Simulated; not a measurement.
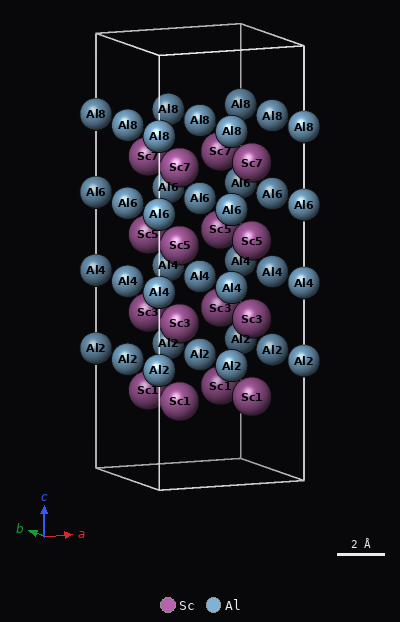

The structure as given in the input (spheres-only view of the 2 × 2 repeat of the cell, with the vacuum cut short, seen slightly off an axis; atoms are numbered from 1 in the order of the input).

## Single-point calculation, with input and output: ScAl

The run: single-point calculation of ScAl (slab, 8 atoms in the cell). Method and program: DFT PBE, scalar-relativistic, plane waves, PAW, no spin polarisation.

The structure derives from a Materials Project entry. It belongs to a series of runs on one base structure; here: (1 0 0) slab cut from the bulk. Figures and captions count atoms from 1; the log counts them from 0 in places.

Log
```
Engine: dft, aarch64-unknown-linux-gnu
Pseudopotentials: kind: paw
Pseudopotential: Sc, paw, valence charge 11, recommended cutoff 420 eV (normal), Sc.paw
Pseudopotential: Al, paw, valence charge 3, recommended cutoff 420 eV (normal), Al.paw
Functional definition: PBE
  parameter kappa = 0.804
  parameter beta = 0.06672455060314922
  exchange = pbe_x(kappa = kappa, mu = beta*pi^2/3)
  correlation = pbe_c(beta = beta)
Crystal: 8 atoms, lattice volume = 306.317 Å³
Basis set: ecut = 420 eV, 5985 PW (Γ), exchange–correlation on 48×48×360 points (8 copies of the dense FFT grid, shifted against one another)
Bands: 36, of which v1, the nominal top of the filled ones, is band 28 counted from 1 (27 counted from 0)
Symmetry: 8 space group operations
Space group: P4mm (ITA 99), of the structure as read, at distance tolerance 6.7e-5 Å
k-points: 21 of 100
Non-local potential: Sc, projectors of the file, l = 0: 3, l = 1: 2, l = 2: 3, l = 3: 1
Non-local potential: Al, projectors of the file, l = 0: 2, l = 1: 2, l = 2: 1
PAW form: soft (Blöchl's): semilocal exchange-correlation on the pseudo side does not see the compensation charge
PAW one-centre angular grid: Sc, 590 points (default); XC on 64 Gauss nodes
PAW one-centre angular grid: Al, 110 points (default); XC on 64 Gauss nodes
Initial density: superposition of atomic densities (neutral atoms: chi_scale 0, normalization atom), corrected by the library's trained network
Initial wavefunctions: pseudopotential atomic-orbital guess
Functional: x = pbe(κ = 0.804, μ = 0.2195149727645171), c = pbe(β = 0.06672455060314922)
SCF iter   1: F=—  HF=-10694.680533 eV  |F-HF|=—  |Δ(HF+E_count)|=         —  Δρ=2.63e-3  dr2=3.14e-1  ethr=1.77e-3  p=-0.049 e·Å  D=-2.87e-2 V/Å  ΔV_dip=0.77 eV  dr2_dipole=9.52e-2  V_vac-E_F(+/−)=4.01/3.25 eV  ⟨swp⟩=7.3  Hψ=3432  notcnv=0
efield: sawtooth ramp at fractional position 0.9800 (placed from the atoms, in the widest stretch of the axis that holds none; the zero of the levels goes with the place), width 0.0400; the density the first Hamiltonian is built on has a dipole p = -0.049 e·Å; the dipole correction subtracts the counter field D = -2.87e-2 V/Å, which shifts the + side's vacuum level by +0.77 eV against the − side's; the planar-averaged density in the ramp window peaks in size at 6.9e-5 e/Å³
preconditioner: auto → LDOS  [metal: Δε(μ)=0.020 eV  Ē_g=3.753 eV  σ=0.100 eV  W_gap=0.11  n_scr=44 (ndim 8)  ℏωp=10.4 eV  f_vac=0.407  D(μ)=7.86/eV (n_scr^D=54)  β→1.0]
SCF iter   2: F=—  HF=-10694.673643 eV  |F-HF|=—  |Δ(HF+E_count)|=   6.89e-3  Δρ=9.75e-4  dr2=1.32e-2  ethr=5.61e-4  p=-0.023 e·Å  D=-1.34e-2 V/Å  ΔV_dip=0.36 eV  dr2_dipole=1.30e-3  V_vac-E_F(+/−)=3.66/3.30 eV  ⟨swp⟩=1.3  Hψ=932  notcnv=0  defer=3
SCF iter   3: F=—  HF=-10694.673311 eV  |F-HF|=—  |Δ(HF+E_count)|=   3.32e-4  Δρ=4.01e-4  dr2=1.77e-3  ethr=2.36e-5  p=-0.027 e·Å  D=-1.57e-2 V/Å  ΔV_dip=0.42 eV  dr2_dipole=3.17e-8  V_vac-E_F(+/−)=3.75/3.33 eV  ⟨swp⟩=2.0  Hψ=1231  notcnv=0  defer=3
SCF iter   4: F=—  HF=-10694.673266 eV  |F-HF|=—  |Δ(HF+E_count)|=   4.54e-5  Δρ=1.50e-4  dr2=3.00e-4  ethr=3.16e-6  p=-0.024 e·Å  D=-1.40e-2 V/Å  ΔV_dip=0.38 eV  dr2_dipole=7.99e-5  V_vac-E_F(+/−)=3.72/3.34 eV  ⟨swp⟩=2.0  Hψ=1236  notcnv=0  defer=3
SCF iter   5: F=—  HF=-10694.673279 eV  |F-HF|=—  |Δ(HF+E_count)|=   1.26e-5  Δρ=5.02e-5  dr2=7.76e-5  ethr=5.35e-7  p=-0.024 e·Å  D=-1.39e-2 V/Å  ΔV_dip=0.37 eV  dr2_dipole=2.39e-5  V_vac-E_F(+/−)=3.73/3.35 eV  ⟨swp⟩=2.0  Hψ=897  notcnv=0  defer=3
SCF iter   6: F=—  HF=-10694.673390 eV  |F-HF|=—  |Δ(HF+E_count)|=   1.12e-4  Δρ=4.02e-5  dr2=4.74e-5  ethr=1.39e-7  p=-0.023 e·Å  D=-1.35e-2 V/Å  ΔV_dip=0.36 eV  dr2_dipole=2.36e-5  V_vac-E_F(+/−)=3.72/3.36 eV  ⟨swp⟩=2.0  Hψ=867  notcnv=0  defer=3
SCF iter   7: F=—  HF=-10694.673391 eV  |F-HF|=—  |Δ(HF+E_count)|=   3.77e-7  Δρ=1.52e-5  dr2=3.42e-6  ethr=8.47e-8  p=-0.023 e·Å  D=-1.34e-2 V/Å  ΔV_dip=0.36 eV  dr2_dipole=1.61e-6  V_vac-E_F(+/−)=3.72/3.36 eV  ⟨swp⟩=1.5  Hψ=751  notcnv=0  defer=3
SCF iter   8: F=—  HF=-10694.673391 eV  |F-HF|=—  |Δ(HF+E_count)|=   8.53e-8  Δρ=4.71e-6  dr2=3.15e-7  ethr=6.11e-9  p=-0.023 e·Å  D=-1.34e-2 V/Å  ΔV_dip=0.36 eV  dr2_dipole=2.05e-7  V_vac-E_F(+/−)=3.73/3.37 eV  ⟨swp⟩=2.0  Hψ=1251  notcnv=0  defer=3
SCF iter   9: F=-10694.673391 eV  HF=-10694.673391 eV  |F-HF|=1.75e-8  |Δ(HF+E_count)|=   3.03e-8  Δρ=1.59e-6  dr2=2.88e-8  ethr=1.79e-10  p=-0.023 e·Å  D=-1.34e-2 V/Å  ΔV_dip=0.36 eV  dr2_dipole=2.65e-10  V_vac-E_F(+/−)=3.73/3.37 eV  ⟨swp⟩=18.3  Hψ=5855  notcnv=0
SCF 1 converged in 9 iterations: F = -10694.673391 eV  dr2 = 2.88e-8
  greatest PAW one-centre occupation: 0.998 electrons in one spin orbital (limit 2), on the Sc atom at site 2 (counted from 0), in its partial waves of l = 0
WARN: The output density's exchange-correlation potential varies sharply where the density is thin. Do not read a vacuum level from v_tot or v_xc, or from such a field of the output density. On a cell that repeats whose density bears no net charge and no dipole along the vacuum's axis use v_es (v_loc + v_h of the components); under efield.dipole_correction with no amplitude use v_es + v_field, which holds any external_charges[].barrier, or the levels of the report's work_function block, which leave it out; under a non-zero efield.amplitude the vacuum is tilted and has no level; on a cell that repeats and bears such a dipole with no correction it is tilted too, and efield.dipole_correction with no amplitude gives each side of its ramp a level where efield: is served; in a cell that repeats whose density bears a net charge (total_charge, or a fill off its count) it is curved and has none; of a slab under crystal.periodic whose density bears no net charge use v_es, which has a level on each side, short of where the two are joined; of another it falls or rises all the way out and has none; of a slab beside external_charges read slab_vacuum_level instead, which it has where they leave it neutral. The grid or the basis barely resolves most such structure, and the values can differ between equally converged runs; as a rule a tighter scf.convergence.dr2_threshold does not remove it. Where the density itself ripples (under the LDA too) a higher basis.ecutwfc lessens it. The files hold the spikes' plane waves up to the density's cutoff. Files: v_tot_of_output_density and the like, and their columns of v_z.tsv (output.write_potential); v_xc_of_output_density and the like, and their columns of v_comp_z.tsv (output.write_potential_components). Measured: with its Gaussian average of σ = 0.25 Å subtracted twice, the exchange-correlation potential is over 0.1 eV at 694 of the grid points where the equally averaged density (valence and model cores) is under 1e-3 e/Å³, and 0.358 eV at the most among them, at an averaged density of 1.7e-7 e/Å³. The input density's (outcome.potential() and, of a run that writes arrays, v_tot and v_xc) is over 0.1 eV, so measured, at 2 points of its own thin density, 0.123 eV at the most. See output.write_potential in the manual, Limitations
SCF converged after 9 iterations
Free energy (F): -10694.673391 eV
Harris-Foulkes:  -10694.673391 eV  (|F-HF|=1.75e-8)
Internal energy: -10694.633577 eV  (E = F + TS)
E sigma→0 (E₀):  -10694.653484 eV
Entropy (-TS):   -0.039814 eV (-4.977 meV/atom)
Fermi energy:    3.134717 eV
Dipole field:    D = -0.013349 V/Å  (p = -0.022597 e·Å, saw-weighted, corrected)
Work function:   Φ+ = 3.7250 eV   Φ− = 3.3668 eV
Levels:          The Fermi level and band energies are counted from a zero that moves with the ramp; work functions are not
--- Per-component energies (eV) ---
  E_band       = -969.870369
  E_kinetic    = 1131.336611
  E_local      = -31554.295482  (includes V_loc(G=0)·N_el)
  E_nonlocal   = 374.896063
  E_hartree    = 15094.032739
  E_xc         = -573.942086
  E_vxc        = -629.319934  (∫ρ·V_xc dr)
  E_paw        = -5692.193726  (= ΣΔE_a)
  E_vpaw       = -480.169231  (= ΣTr[D̂ρ^β])
  E_aug_tail   = 0.000031  (compensation charges beyond the density's cutoff)
  E_efield     = 0.000151  (sawtooth field / dipole correction)
  E_vefield    = -0.360547  (∫n·V_field dr)
  E_ewald      = 10525.532122
  E_smearing   = -0.039814  (= −TS)
  E_closure    = 0.000000  (closes the sum)
  Σ components = -10694.673391   (vs F -10694.673391, Δ=0.00e0)
--- Forces (eV/Å), atoms counted from 1 ---
  atom   1  Sc     0.00000000     0.00000000     0.19822207
  atom   2  Al    -0.00000000     0.00000000    -0.29228920
  atom   3  Sc     0.00000000     0.00000000     0.12286110
  atom   4  Al    -0.00000000     0.00000000    -0.02282418
  atom   5  Sc    -0.00000000    -0.00000000    -0.09759944
  atom   6  Al     0.00000000    -0.00000000     0.01321237
  atom   7  Sc     0.00000000     0.00000000     0.48523714
  atom   8  Al    -0.00000000     0.00000000    -0.40685450
  max |Σ_I F_I| component: 3.46e-5 eV/Å
--- Stress (GPa, compression-positive) ---
       -1.243561       0.000000      -0.000000
        0.000000      -1.243561       0.000000
       -0.000000       0.000000      -0.332054
  P = ⅓ Tr σ = -0.9397 GPa (-9.397 kbar)
--- Band table (eV; the first three rows and the last of 21) ---
  k-point 0: bands = ["-47.0333", "-46.3778", "-46.3400", "-46.2848", "-25.7580", "-25.5406", "-25.5406", "-25.0806", "-25.0237", "-24.9617", "-24.9617", "-24.9531", "-24.9234", "-24.9234", "-24.8319", "-24.8319", "-5.0893", "-4.5251", "-3.6854", "-2.7337", "-0.8644", "0.3670", "1.5351", "2.2780", "2.5475", "2.7835", "3.0762", "3.1357", "3.3186", "4.0064", "4.0064", "4.3466", "4.3466", "4.4126", "4.8993", "4.8993"]
  k-point 1: bands = ["-47.0321", "-46.3765", "-46.3387", "-46.2835", "-25.7564", "-25.5553", "-25.5393", "-25.0783", "-25.0218", "-24.9780", "-24.9602", "-24.9515", "-24.9395", "-24.9219", "-24.8480", "-24.8304", "-4.9504", "-4.3932", "-3.5665", "-2.6387", "-0.7273", "0.4793", "1.6260", "2.3116", "2.4629", "2.6864", "3.0167", "3.1438", "3.3338", "3.8069", "4.0581", "4.1034", "4.3830", "4.4415", "4.7863", "4.8987"]
  k-point 2: bands = ["-47.0288", "-46.3730", "-46.3353", "-46.2801", "-25.7521", "-25.5935", "-25.5360", "-25.0724", "-25.0204", "-25.0168", "-24.9816", "-24.9564", "-24.9472", "-24.9181", "-24.8900", "-24.8266", "-4.5422", "-4.0071", "-3.2219", "-2.3655", "-0.3285", "0.7950", "1.7995", "1.9083", "2.1321", "2.5587", "2.5984", "3.1929", "3.2295", "3.5422", "3.9081", "4.1967", "4.3209", "4.4652", "4.6590", "4.7227"]
  k-point 20: bands = ["-47.0079", "-46.3505", "-46.3128", "-46.2578", "-25.7253", "-25.6732", "-25.6732", "-25.1059", "-25.1059", "-25.0670", "-25.0670", "-25.0361", "-24.9848", "-24.9748", "-24.9748", "-24.9200", "-1.3781", "-0.8731", "-0.1218", "0.6852", "0.6852", "0.8808", "0.8941", "0.8941", "1.1456", "1.1456", "2.0429", "2.0429", "2.5447", "2.7799", "3.2381", "4.0807", "4.2989", "4.2989", "4.3455", "4.9579"]
```

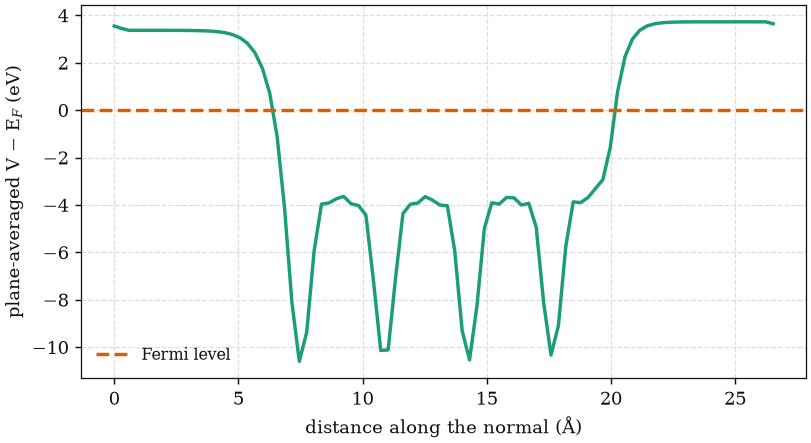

Plane average of the electrostatic potential energy of an electron across the cell, from the Fermi level. The vacuum level lies 3.72 eV above the Fermi level on the upper side and 3.37 eV on the lower.

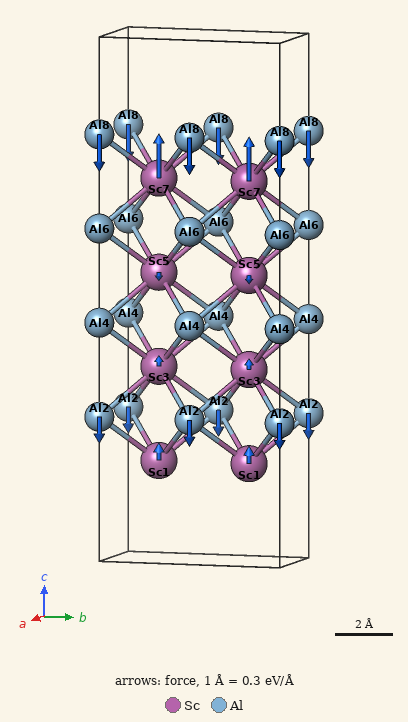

Forces on the atoms as blue arrows (ball-and-stick view of the 1 × 2 repeat of the cell, with the vacuum cut short, seen slightly off an axis; atoms are numbered from 1 in the order of the input); the smallest are left out. The largest act on Sc7 (0.49 eV/Å); Al8 (0.41 eV/Å); Al2 (0.29 eV/Å); Sc1 (0.20 eV/Å). The geometry is not a stationary point of this energy.

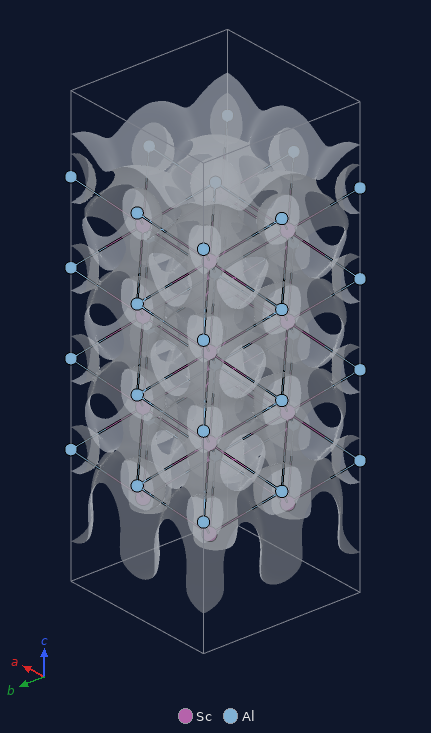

Isosurface of the electron localisation function at 0.6 (grey), seen at an oblique angle. Only the valence region is drawn (cores and ρ < 0.01 e/Å³ removed). Sticks mark near contacts. Counts are for one cell; the picture repeats the cell along the surface. Profiles from the grid: Sc–Al (2.93 Å): the ELF is about 0.30 at the midpoint; no shared electron pair. The fields are those of the smooth PAW valence density.

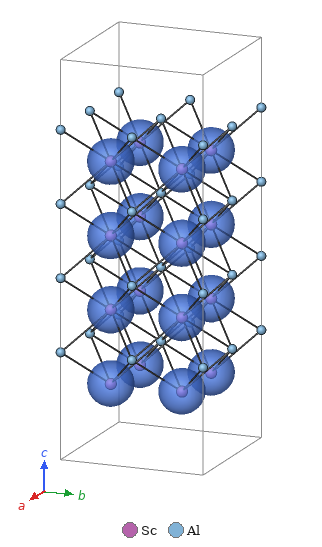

Isosurface of the valence charge density (pseudo) at 0.3 e/Å³ (blue), seen slightly off an axis. Sticks mark near contacts. At this value the density breaks into separate islands; it holds about 60 % of the electrons treated as valence (semicore included). It is pinched off along the Sc–Al (2.93 Å) contacts. On the grid the lowest density along these lines, outside the cores, is 0.16 e/Å³ (Sc–Al, 2.93 Å).

This output came from the following input.

Input
```yaml
crystal:
  lattice:
    - [3.3790994137, 0.0, 0.0]
    - [0.0, 3.3790994137, 0.0]
    - [0.0, 0.0, 26.826847948]
  atoms:
    - { symbol: Sc, position: [0.5, 0.5, 0.2795706754] }
    - { symbol: Al, position: [0.0, 0.0, 0.3425504824] }
    - { symbol: Sc, position: [0.5, 0.5, 0.4055302895] }
    - { symbol: Al, position: [0.0, 0.0, 0.4685100965] }
    - { symbol: Sc, position: [0.5, 0.5, 0.5314899035] }
    - { symbol: Al, position: [0.0, 0.0, 0.5944697105] }
    - { symbol: Sc, position: [0.5, 0.5, 0.6574495176] }
    - { symbol: Al, position: [0.0, 0.0, 0.7204293246] }
basis:
  ecutwfc: 420
kpoints:
  mp_grid: { grid: [10, 10, 1] }
hamiltonian:
  xc: pbe
scf:
  occupations: { method: gaussian, width: 0.1 }
output:
  forces: true
  stress: true
  eigenvalues: true
  write_density: true
  write_potential: true
  elf: true
  volumetric_format: npy
efield:
  axis: 3
  dipole_correction: true
  ramp_width: 0.04
```

Run as:
```bash
dft run input.yaml --threads 1 --pin off --max-ram 2560MiB --backend cpu --events-out ev --progress --plain --runs-dir out
```

Key numbers

| quantity | value |
| --- | --- |
| outcome | converged |
| electrons treated | 56 |
| free energy | −10694.6734 eV |
| work function, top face | 3.72 eV |
| work function, bottom face | 3.37 eV |
| Fermi energy | 3.135 eV |
| gap on the k-point mesh | none (metallic) |
| work function (upper face) | 3.72 eV |
| largest force (length of the vector) | 0.485 eV/Å |
| hardware | 1 thread of Arm Neoverse V1, 24 GiB of memory available, shared host |
| wall time | 30 s |
| peak memory | 0.5 GiB |

Remarks

Warnings of the run: the exchange-correlation potential is rough where the density is thin.
